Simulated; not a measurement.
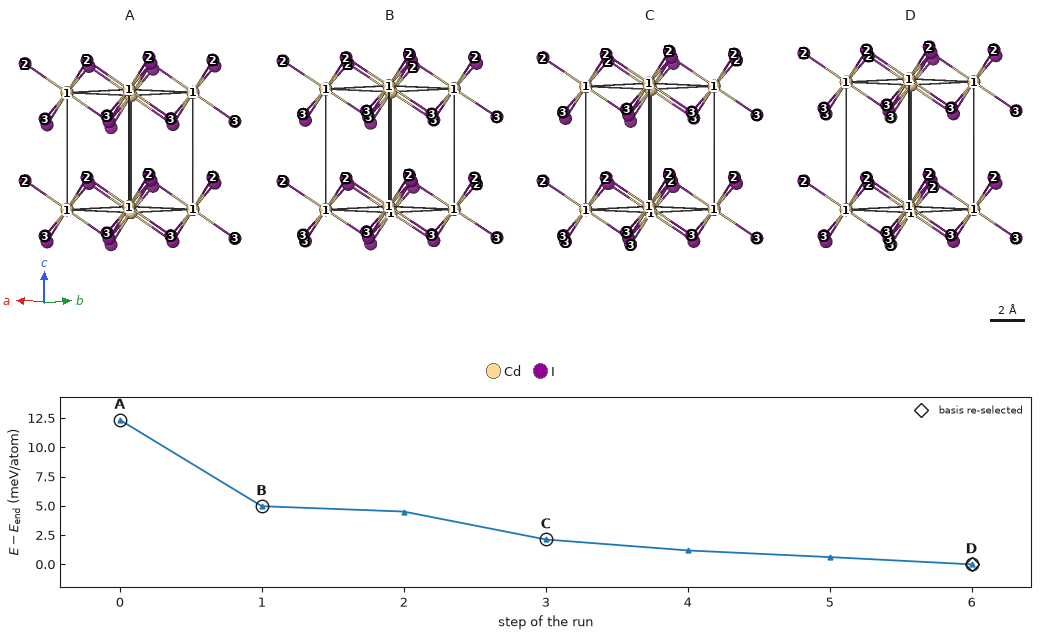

Frames of a relaxation of solid CdI₂ (built on the CdI2-type type) (coarse preliminary run), marked on the history of the run. The picture is a ball-and-stick view of the cell of the calculation, seen from a free direction.

The calculation used an electronic-structure code, DFT PBE, scalar-relativistic, plane waves, PAW.

The input:
```yaml
crystal:
  lattice:
    - [4.2752622628, 0.0, 0.0]
    - [-2.1376311314, 3.7024857274, 0.0]
    - [0.0, 0.0, 6.9095262222]
  atoms:
    - { symbol: Cd, position: [0.0, 0.0, 0.0] }
    - { symbol: I, position: [0.3333333333, 0.6666666667, 0.2492] }
    - { symbol: I, position: [0.6666666667, 0.3333333333, 0.7508] }
basis:
  ecutwfc: 420
  ecutrho_ratio: 4
kpoints:
  mp_grid: { grid: [6, 6, 4] }
hamiltonian:
  xc: pbe
scf:
  occupations: { method: gaussian, width: 0.05 }
output:
  forces: true
  stress: true
  eigenvalues: true
relax:
  f_tol: 0.03
  max_steps: 60
  cell: { stress_tol: 0.3 }
```

Command:
```bash
dft run input.yaml --threads 4 --pin off --max-ram 7168MiB --backend cpu --events-out ev --progress --plain --runs-dir out
```

Describe the path.

Answer. The energy falls by 12.3 meV per atom in 5 accepted moves (6 points after the start). The largest force component goes from 0.0026 to 0.024 eV/Å. The pressure goes from 1.07 to 0.13 GPa. At 1 point the geometry stayed and the basis and grid were re-selected for the new cell (energy shift of 0.6 meV per atom at most each time). The largest moves relative to the cell, 0.17 Å, are those of I2 and I3. I3 goes along +c. Cd stays in place. The drawn cell changes as follows: a = b 4.275 → 4.330 Å (+1.3 %), c 6.910 → 7.530 Å (+9.0 %); the volume changes by +11.8 %. Near-neighbour distances that change, for instance: Cd1–I2 3.010 → 3.030 Å. The space group stays P-3m1 (No. 164). Energy changes below include the shifts from bases selected anew. From step 0 to 1: I atoms move most (0.11 Å), volume +7.3 %, energy −7.4 meV per atom. From step 1 to 3: volume +1.9 %, energy −2.8 meV per atom. From step 3 to 6: I atoms move most (0.06 Å), volume +2.2 %, energy −2.1 meV per atom.

```json
{"step": "0", "E − E(0), meV/atom": "0.00", "largest force component, eV/Å": "0.0026", "pressure, GPa": "1.07", "volume, Å³/atom": "36.457", "note": ""}
{"step": "1", "E − E(0), meV/atom": "-7.38", "largest force component, eV/Å": "0.1313", "pressure, GPa": "0.43", "volume, Å³/atom": "39.127", "note": ""}
{"step": "2", "E − E(0), meV/atom": "-7.84", "largest force component, eV/Å": "0.1429", "pressure, GPa": "-0.56", "volume, Å³/atom": "40.054", "note": ""}
{"step": "3", "E − E(0), meV/atom": "-10.22", "largest force component, eV/Å": "0.0216", "pressure, GPa": "-0.09", "volume, Å³/atom": "39.879", "note": ""}
{"step": "4", "E − E(0), meV/atom": "-11.16", "largest force component, eV/Å": "0.0212", "pressure, GPa": "0.10", "volume, Å³/atom": "40.148", "note": ""}
{"step": "5", "E − E(0), meV/atom": "-11.73", "largest force component, eV/Å": "0.0243", "pressure, GPa": "0.13", "volume, Å³/atom": "40.758", "note": ""}
{"step": "6", "E − E(0), meV/atom": "-12.35", "largest force component, eV/Å": "0.0242", "pressure, GPa": "0.13", "volume, Å³/atom": "40.758", "note": "same geometry, new basis"}
```

Limits of the set-up: without a dispersion correction the spacing of layers or molecules that only dispersion holds together is unreliable.

The PBE cell relaxation behind this (3 atoms in its input) took 5.8 s of wall time on 4 threads of AMD EPYC 9R45 (Zen 5), with a peak memory of 0.55 GiB. The host was shared, and the program was a development build.
